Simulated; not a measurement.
## What a change does: single-point calculation on GaAs

System: GaAs (P6₃mc, 4 atoms in the cell).
Method of run 1: Kohn-Sham DFT of a periodic cell, PBEsol with D3(BJ), built-in PAW, no spin polarisation.

The structure derives from a Materials Project entry. Text and figures count atoms from 1; the logs count them from 0 in places.

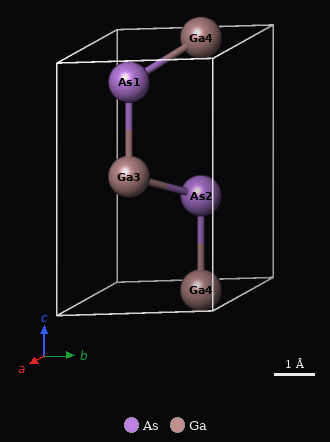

Fig. 1: The structure as given in the input (ball-and-stick view of the cell of the calculation, seen slightly off an axis; atoms are numbered from 1 in the order of the input).

## The input, run 1
```yaml
crystal:
  lattice:
    - [3.9935904432, 0.0, 0.0]
    - [-1.9967952216, 3.4585507761, 0.0]
    - [0.0, 0.0, 6.58610919]
  atoms:
    - { symbol: As, position: [0.6666666667, 0.3333333333, 0.8740159] }
    - { symbol: As, position: [0.3333333333, 0.6666666667, 0.3740159] }
    - { symbol: Ga, position: [0.6666666667, 0.3333333333, 0.4999841] }
    - { symbol: Ga, position: [0.3333333333, 0.6666666667, 0.9999841] }
hamiltonian:
  xc: pbesol
  pseudopotentials: { kind: paw }
  dispersion: d3bj
kpoints:
  mp_grid: { grid: [8, 8, 4] }
scf:
  occupations: { method: fermi_dirac, width: 0.05 }
output:
  forces: true
  stress: true
  eigenvalues: true
```

Launched with:
```bash
dft run input.yaml --threads 2 --pin off --max-ram 5120MiB --backend cpu --events-out ev --progress --plain --runs-dir out
```

Hardware: 2 threads of INTEL XEON PLATINUM @ 2.30GHz (Emerald Rapids), 24 GiB of memory available, shared host.

## Output, shortened to warnings, some set-up lines, iterations and results (run 1)
```
Basis set: ecut = 420 eV, 1763 PW (Γ), exchange–correlation on 54×54×90 points (8 copies of the dense FFT grid, shifted against one another)
Symmetry: 12 space group operations
k-points: 30 of 256 (time reversal used)
Initial density: superposition of atomic densities (neutral atoms: chi_scale 0, normalization atom), corrected by the library's trained network
[...]
SCF iter   1: F=—  HF=-17114.867332 eV  |F-HF|=—  |Δ(HF+E_count)|=         —  Δρ=2.96e-3  dr2=1.30e-2  ethr=1.77e-3  ⟨swp⟩=6.0  Hψ=3907  notcnv=0
SCF iter   2: F=—  HF=-17114.861293 eV  |F-HF|=—  |Δ(HF+E_count)|=   6.04e-3  Δρ=1.55e-3  dr2=3.14e-3  ethr=2.32e-5  ⟨swp⟩=2.5  Hψ=2100  notcnv=0  defer=5
SCF iter   3: F=—  HF=-17114.860881 eV  |F-HF|=—  |Δ(HF+E_count)|=   4.12e-4  Δρ=5.45e-4  dr2=3.68e-4  ethr=5.61e-6  ⟨swp⟩=2.0  Hψ=1525  notcnv=0  defer=5
SCF iter   4: F=—  HF=-17114.860857 eV  |F-HF|=—  |Δ(HF+E_count)|=   2.49e-5  Δρ=2.47e-4  dr2=8.72e-5  ethr=6.58e-7  ⟨swp⟩=2.0  Hψ=1525  notcnv=0  defer=5
SCF iter   5: F=—  HF=-17114.860845 eV  |F-HF|=—  |Δ(HF+E_count)|=   1.20e-5  Δρ=1.12e-4  dr2=1.23e-5  ethr=1.56e-7  ⟨swp⟩=2.0  Hψ=1525  notcnv=0  defer=5
SCF iter   6: F=—  HF=-17114.860856 eV  |F-HF|=—  |Δ(HF+E_count)|=   1.18e-5  Δρ=1.79e-5  dr2=2.91e-7  ethr=2.20e-8  ⟨swp⟩=2.0  Hψ=1225  notcnv=0  defer=5
SCF iter   7: F=-17114.860857 eV  HF=-17114.860857 eV  |F-HF|=2.06e-8  |Δ(HF+E_count)|=   6.86e-7  Δρ=4.71e-6  dr2=2.41e-8  ethr=1.79e-10  ⟨swp⟩=7.5  Hψ=4418  notcnv=0
SCF 1 converged in 7 iterations: F = -17114.860857 eV  dr2 = 2.41e-8
SCF converged after 7 iterations
Free energy (F): -17114.860857 eV
Harris-Foulkes:  -17114.860857 eV  (|F-HF|=2.06e-8)
Internal energy: -17114.860748 eV  (E = F + TS)
E sigma→0 (E₀):  -17114.860802 eV
Entropy (-TS):   -0.000109 eV (-0.027 meV/atom)
Fermi energy:    8.274817 eV
--- Per-component energies (eV) ---
  E_band       = -636.834814
  E_kinetic    = 438.521340
  E_local      = -7871.817396  (includes V_loc(G=0)·N_el)
  E_nonlocal   = -484.430810
  E_hartree    = 3958.556620
  E_xc         = -294.270423
  E_vxc        = -274.594088  (∫ρ·V_xc dr)
  E_paw        = -7485.742238  (= ΣΔE_a)
  E_vpaw       = -361.620274  (= ΣTr[D̂ρ^β])
  E_aug_tail   = -0.000247  (compensation charges beyond the density's cutoff)
  E_ewald      = -5378.146699
  E_disp       = -1.189708  (pairwise vdW)
  E_core_change = 3.658813  (= ΣΔE_core)
  E_smearing   = -0.000109  (= −TS)
  E_closure    = -0.000000  (closes the sum)
  Σ components = -17114.860857   (vs F -17114.860857, Δ=0.00e0)
--- Forces (eV/Å), atoms counted from 1 ---
  atom   1  As     0.00000000     0.00000000    -0.00467845
  atom   2  As    -0.00000000    -0.00000000    -0.00467845
  atom   3  Ga    -0.00000000     0.00000000     0.00468172
  atom   4  Ga     0.00000000    -0.00000000     0.00468172
  max |Σ_I F_I| component: 6.54e-6 eV/Å
--- Stress (GPa, compression-positive) ---
       -2.351524       0.000000       0.000000
       -0.000000      -2.351524       0.000000
        0.000000       0.000000      -2.493982
  P = ⅓ Tr σ = -2.3990 GPa (-23.990 kbar)
```

For run 2 the input was changed thus:
```diff
-  xc: pbesol
+  xc: { exchange: rpw86, correlation: pbe }
-  dispersion: d3bj
```

What does this change do to the results?

The total energies belong to different models, so their difference says nothing on which is more stable or more accurate. The gap on the mesh goes from 0.40 to 0.30 eV. The pressure goes from −2.40 to 5.73 GPa. The largest force goes from 0.005 to 0.025 eV/Å. The number of SCF iterations is the same.

## Output, shortened to warnings, some set-up lines, iterations and results (run 2)
```
Basis set: ecut = 420 eV, 1763 PW (Γ), exchange–correlation on 54×54×90 points (8 copies of the dense FFT grid, shifted against one another)
Symmetry: 12 space group operations
k-points: 30 of 256 (time reversal used)
Initial density: superposition of atomic densities (neutral atoms: chi_scale 0, normalization atom), corrected by the library's trained network
[...]
SCF iter   1: F=—  HF=-17405.351677 eV  |F-HF|=—  |Δ(HF+E_count)|=         —  Δρ=6.71e-3  dr2=1.37e-2  ethr=1.77e-3  ⟨swp⟩=5.9  Hψ=3846  notcnv=0
SCF iter   2: F=—  HF=-17405.334957 eV  |F-HF|=—  |Δ(HF+E_count)|=   1.67e-2  Δρ=2.16e-3  dr2=4.24e-3  ethr=2.45e-5  ⟨swp⟩=2.0  Hψ=2247  notcnv=0  defer=33
SCF iter   3: F=—  HF=-17405.333618 eV  |F-HF|=—  |Δ(HF+E_count)|=   1.34e-3  Δρ=1.37e-3  dr2=1.17e-3  ethr=7.58e-6  ⟨swp⟩=2.0  Hψ=1401  notcnv=0  defer=33
SCF iter   4: F=—  HF=-17405.333392 eV  |F-HF|=—  |Δ(HF+E_count)|=   2.26e-4  Δρ=5.31e-4  dr2=2.68e-4  ethr=2.09e-6  ⟨swp⟩=2.9  Hψ=1980  notcnv=0  defer=33
SCF iter   5: F=—  HF=-17405.333253 eV  |F-HF|=—  |Δ(HF+E_count)|=   1.39e-4  Δρ=1.18e-4  dr2=1.46e-5  ethr=4.79e-7  ⟨swp⟩=2.0  Hψ=1820  notcnv=0  defer=33
SCF iter   6: F=—  HF=-17405.333177 eV  |F-HF|=—  |Δ(HF+E_count)|=   7.57e-5  Δρ=2.24e-5  dr2=3.75e-7  ethr=2.60e-8  ⟨swp⟩=2.6  Hψ=1796  notcnv=0  defer=33
SCF iter   7: F=-17405.333177 eV  HF=-17405.333177 eV  |F-HF|=2.92e-9  |Δ(HF+E_count)|=   3.58e-8  Δρ=2.64e-6  dr2=5.29e-9  ethr=1.79e-10  ⟨swp⟩=7.1  Hψ=4399  notcnv=0
SCF 1 converged in 7 iterations: F = -17405.333177 eV  dr2 = 5.29e-9
SCF converged after 7 iterations
Free energy (F): -17405.333177 eV
Harris-Foulkes:  -17405.333177 eV  (|F-HF|=2.92e-9)
Internal energy: -17405.332942 eV  (E = F + TS)
E sigma→0 (E₀):  -17405.333060 eV
Entropy (-TS):   -0.000234 eV (-0.059 meV/atom)
Fermi energy:    8.450757 eV
--- Per-component energies (eV) ---
  E_band       = -620.906955
  E_kinetic    = 441.139819
  E_local      = -7849.837922  (includes V_loc(G=0)·N_el)
  E_nonlocal   = -503.293898
  E_hartree    = 3964.633735
  E_xc         = -301.345510
  E_vxc        = -275.791945  (∫ρ·V_xc dr)
  E_paw        = -7774.948729  (= ΣΔE_a)
  E_vpaw       = -362.388059  (= ΣTr[D̂ρ^β])
  E_aug_tail   = -0.000262  (compensation charges beyond the density's cutoff)
  E_ewald      = -5378.146699
  E_core_change = -3.533477  (= ΣΔE_core)
  E_smearing   = -0.000234  (= −TS)
  E_closure    = -0.000000  (closes the sum)
  Σ components = -17405.333177   (vs F -17405.333177, Δ=0.00e0)
--- Forces (eV/Å), atoms counted from 1 ---
  atom   1  As     0.00000000     0.00000000    -0.02508178
  atom   2  As    -0.00000000    -0.00000000    -0.02508178
  atom   3  Ga     0.00000000     0.00000000     0.02508182
  atom   4  Ga    -0.00000000    -0.00000000     0.02508182
  max |Σ_I F_I| component: 8.54e-8 eV/Å
--- Stress (GPa, compression-positive) ---
        5.716823       0.000000       0.000000
       -0.000000       5.716823      -0.000000
       -0.000000       0.000000       5.767991
  P = ⅓ Tr σ = 5.7339 GPa (57.339 kbar)
```

## The two runs side by side

| quantity | run 1 | run 2 |
| --- | --- | --- |
| outcome | converged | converged |
| free energy per atom (eV) | −4278.7152 | −4351.3333 |
| gap on the mesh (eV) | 0.40 | 0.30 |
| pressure (GPa) | −2.40 | 5.73 |
| largest force (eV/Å) | 0.005 | 0.025 |
| SCF iterations | 7 | 7 |
| irreducible k-points | 30 | 30 |
| plane waves at Γ | 1763 | 1763 |
| wall time (shared host) | 1.8 s | 1.9 s |

For run 2: Points of doubt noted for this run: forces on files of another functional. The cell is under a pressure of 5.7 GPa at this level, so it is not at its equilibrium volume.
